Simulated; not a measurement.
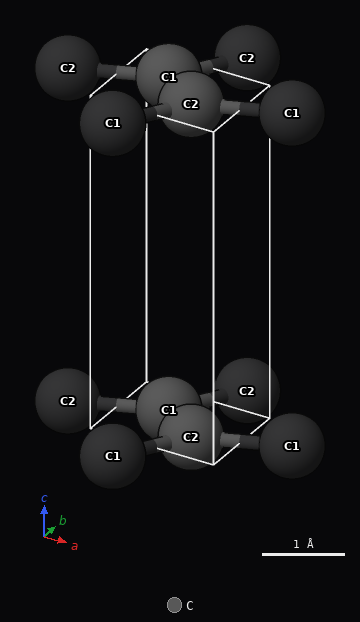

The structure as given in the input (ball-and-stick view of the cell of the calculation, seen slightly off an axis; neighbours outside the cell are drawn fainter; atoms are numbered from 1 in the order of the input). Near neighbours in the crystal (not all of them lie inside the picture): C has 3 C at 1.30 Å.

## Mending a single-point calculation on C

System: C (P6/mmm, 2 atoms in the cell).
Method of run A: DFT, PBE, dispersion d3bj, plane waves, PAW, Ueff = 40 eV on C p, no spin polarisation.

The structure derives from a Materials Project entry. Some settings of this run were made unusual or wrong on purpose. Text and figures count atoms from 1; the logs count them from 0 in places.

**Input file, run A**
```yaml
crystal:
  lattice:
    - [2.2583417699, 0.0, 0.0]
    - [-1.1291708849, 1.9557813431, 0.0]
    - [0.0, 0.0, 4.2492985904]
  atoms:
    - { symbol: C, position: [0.3333333333, 0.6666666667, 0.0] }
    - { symbol: C, position: [0.6666666667, 0.3333333333, 0.0] }
basis:
  ecutwfc: 420
kpoints:
  mp_grid: { grid: [30, 30, 18] }
hamiltonian:
  xc: pbe
  dispersion: d3bj
  hubbard: { sites: [{ species: C, l: p, u_eff: 40.0 }] }
scf:
  occupations: { method: gaussian, width: 0.15 }
  max_iter: 100
output:
  forces: true
  eigenvalues: true
  stress: true
```

Command:
```bash
dft run input.yaml --threads 1 --pin off --max-ram 2560MiB --backend cpu --events-out ev --progress --plain --runs-dir out
```

Hardware: 1 thread of Arm Neoverse V1, 24 GiB of memory available, shared host.

**Output, shortened to warnings, some set-up lines, iterations and results (run A)**
```
Basis set: ecut = 420 eV, 375 PW (Γ), exchange–correlation on 32×32×60 points (8 copies of the dense FFT grid, shifted against one another)
Symmetry: 24 space group operations
k-points: 910 of 16200
Initial density: superposition of atomic densities (chi_scale 0.1, normalization cell)
[...]
SCF iter   1: F=—  HF=-436.472822 eV  |F-HF|=—  |Δ(HF+E_count)|=         —  Δρ=1.85e-1  dr2=6.40e0  ethr=3.10e-3  ⟨swp⟩=5.9  Hψ=54127  notcnv=0
SCF iter   2: F=—  HF=-439.330420 eV  |F-HF|=—  |Δ(HF+E_count)|=    2.86e0  Δρ=9.81e-2  dr2=2.32e0  ethr=3.10e-3  ⟨swp⟩=2.0  Hψ=21842  notcnv=0
SCF iter   3: F=—  HF=-441.152541 eV  |F-HF|=—  |Δ(HF+E_count)|=    1.82e0  Δρ=9.73e-3  dr2=8.26e-3  ethr=3.10e-3  ⟨swp⟩=3.9  Hψ=23317  notcnv=0
SCF iter   4: F=—  HF=-441.162697 eV  |F-HF|=—  |Δ(HF+E_count)|=   1.02e-2  Δρ=1.60e-3  dr2=2.57e-4  ethr=1.03e-4  ⟨swp⟩=2.4  Hψ=16360  notcnv=0
SCF iter   5: F=—  HF=-441.163674 eV  |F-HF|=—  |Δ(HF+E_count)|=   9.77e-4  Δρ=2.52e-4  dr2=7.29e-6  ethr=3.21e-6  ⟨swp⟩=2.1  Hψ=11797  notcnv=0
SCF iter   6: F=—  HF=-441.163673 eV  |F-HF|=—  |Δ(HF+E_count)|=   1.00e-6  Δρ=4.64e-5  dr2=1.70e-7  ethr=9.11e-8  ⟨swp⟩=2.5  Hψ=11144  notcnv=0
SCF iter   7: F=-441.163673 eV  HF=-441.163673 eV  |F-HF|=1.43e-11  |Δ(HF+E_count)|=   2.46e-7  Δρ=2.47e-6  dr2=7.41e-10  ethr=1.25e-9  ⟨swp⟩=6.4  Hψ=42701  notcnv=0
SCF 1 converged in 7 iterations: F = -441.163673 eV  dr2 = 7.41e-10
SCF converged after 7 iterations
Free energy (F): -441.163673 eV
Harris-Foulkes:  -441.163673 eV  (|F-HF|=1.43e-11)
Internal energy: -441.163380 eV  (E = F + TS)
E sigma→0 (E₀):  -441.163526 eV
Entropy (-TS):   -0.000293 eV (-0.147 meV/atom)
Fermi energy:    6.771033 eV
--- Per-component energies (eV) ---
  E_band       = -37.067947
  E_kinetic    = 199.371683
  E_local      = -522.530823  (includes V_loc(G=0)·N_el)
  E_nonlocal   = 58.582136
  E_hartree    = 187.496343
  E_xc         = -99.867258
  E_vxc        = -123.877504  (∫ρ·V_xc dr)
  E_hubbard    = 59.650608  (on-site DFT+U / exact-exchange correction)
  E_vhub       = -7.520031  (the Hubbard potential's part of the band-sum identity)
  E_paw        = -200.696709  (= ΣΔE_a)
  E_vpaw       = -16.085963  (= ΣTr[D̂ρ^β])
  E_aug_tail   = 0.000023  (compensation charges beyond the density's cutoff)
  E_ewald      = -122.950795
  E_disp       = -0.218589  (pairwise vdW)
  E_smearing   = -0.000293  (= −TS)
  E_closure    = 0.000000  (closes the sum)
  Σ components = -441.163673   (vs F -441.163673, Δ=0.00e0)
--- Forces (eV/Å), atoms counted from 1 ---
  atom   1  C      0.00000000    -0.00000000    -0.00000000
  atom   2  C     -0.00000000     0.00000000     0.00000000
  max |Σ_I F_I| component: 1.85e-17 eV/Å
--- Stress (GPa, compression-positive) ---
      111.107852      -0.000000       0.000000
       -0.000000     111.107852       0.000000
        0.000000       0.000000      -1.824958
  P = ⅓ Tr σ = 73.4636 GPa (734.636 kbar)
Occupation matrices written to [file]
```

**What went wrong, and how is the input to be mended?**

This input holds a deliberate fault: an enormous or negative U (`hamiltonian.hubbard`). Such a U lies far outside the physical range. The run converged all the same; its numbers are those of the faulty input and shouldn't be used.

A run of the same system that converges differs from this input as follows (lines with − go, lines with + come):
```diff
-  hubbard: { sites: [{ species: C, l: p, u_eff: 40.0 }] }
-  max_iter: 100
```

**Output, shortened to warnings, some set-up lines, iterations and results (run B)**
```
Basis set: ecut = 420 eV, 375 PW (Γ), exchange–correlation on 32×32×60 points (8 copies of the dense FFT grid, shifted against one another)
Symmetry: 24 space group operations
k-points: 910 of 16200
Initial density: superposition of atomic densities (neutral atoms: chi_scale 0, normalization atom), corrected by the library's trained network
[...]
SCF iter   1: F=—  HF=-500.885802 eV  |F-HF|=—  |Δ(HF+E_count)|=         —  Δρ=4.58e-3  dr2=3.55e-3  ethr=1.77e-3  ⟨swp⟩=4.9  Hψ=49014  notcnv=0
SCF iter   2: F=—  HF=-500.888817 eV  |F-HF|=—  |Δ(HF+E_count)|=   3.02e-3  Δρ=2.78e-3  dr2=2.12e-3  ethr=4.44e-5  ⟨swp⟩=1.6  Hψ=15730  notcnv=0
SCF iter   3: F=—  HF=-500.891512 eV  |F-HF|=—  |Δ(HF+E_count)|=   2.69e-3  Δρ=9.12e-4  dr2=1.52e-4  ethr=2.65e-5  ⟨swp⟩=2.0  Hψ=11451  notcnv=0
SCF iter   4: F=—  HF=-500.891697 eV  |F-HF|=—  |Δ(HF+E_count)|=   1.85e-4  Δρ=1.87e-4  dr2=2.58e-6  ethr=1.90e-6  ⟨swp⟩=2.3  Hψ=11159  notcnv=0
SCF iter   5: F=—  HF=-500.891699 eV  |F-HF|=—  |Δ(HF+E_count)|=   2.69e-6  Δρ=2.66e-5  dr2=3.68e-8  ethr=3.22e-8  ⟨swp⟩=2.2  Hψ=10610  notcnv=0
SCF iter   6: F=-500.891700 eV  HF=-500.891700 eV  |F-HF|=4.49e-10  |Δ(HF+E_count)|=   3.75e-8  Δρ=3.54e-6  dr2=6.21e-10  ethr=4.60e-10  ⟨swp⟩=3.2  Hψ=32144  notcnv=0
SCF 1 converged in 6 iterations: F = -500.891700 eV  dr2 = 6.21e-10
SCF converged after 6 iterations
Free energy (F): -500.891700 eV
Harris-Foulkes:  -500.891700 eV  (|F-HF|=4.49e-10)
Internal energy: -500.891407 eV  (E = F + TS)
E sigma→0 (E₀):  -500.891553 eV
Entropy (-TS):   -0.000293 eV (-0.146 meV/atom)
Fermi energy:    6.493377 eV
--- Per-component energies (eV) ---
  E_band       = -29.520624
  E_kinetic    = 198.887383
  E_local      = -522.888167  (includes V_loc(G=0)·N_el)
  E_nonlocal   = 59.431842
  E_hartree    = 187.629989
  E_xc         = -100.316833
  E_vxc        = -124.433641  (∫ρ·V_xc dr)
  E_paw        = -200.466259  (= ΣΔE_a)
  E_vpaw       = -15.777848  (= ΣTr[D̂ρ^β])
  E_aug_tail   = 0.000022  (compensation charges beyond the density's cutoff)
  E_ewald      = -122.950795
  E_disp       = -0.218589  (pairwise vdW)
  E_smearing   = -0.000293  (= −TS)
  E_closure    = 0.000000  (closes the sum)
  Σ components = -500.891700   (vs F -500.891700, Δ=0.00e0)
--- Forces (eV/Å), atoms counted from 1 ---
  atom   1  C      0.00000000    -0.00000000     0.00000000
  atom   2  C     -0.00000000     0.00000000    -0.00000000
  max |Σ_I F_I| component: 3.70e-17 eV/Å
--- Stress (GPa, compression-positive) ---
      124.321499      -0.000000       0.000000
       -0.000000     124.321499       0.000000
        0.000000       0.000000      -1.725671
  P = ⅓ Tr σ = 82.3058 GPa (823.058 kbar)
```

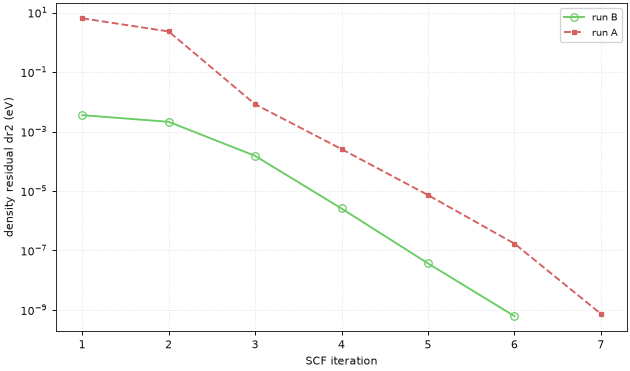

Convergence of the two runs: density residual dr2 against the SCF iteration. Run B takes 6 iterations in all, and run A takes 7.

**The two runs side by side**

```tsv
quantity	run A	run B
outcome	converged	converged
free energy per atom (eV)	−220.5818	−250.4458
gap on the mesh (eV)	0.00	0.00
pressure (GPa)	73.46	82.31
largest force (eV/Å)	0.000	0.000
SCF iterations	7	6
irreducible k-points	910	910
plane waves at Γ	375	375
wall time (shared host)	17 s	13 s
```

The total energies belong to different models, so their difference says nothing on which is more stable or more accurate. The pressure goes from 73.46 to 82.31 GPa. The SCF takes 6 iterations against 7. The two runs start from different initial densities, which also moves the count.
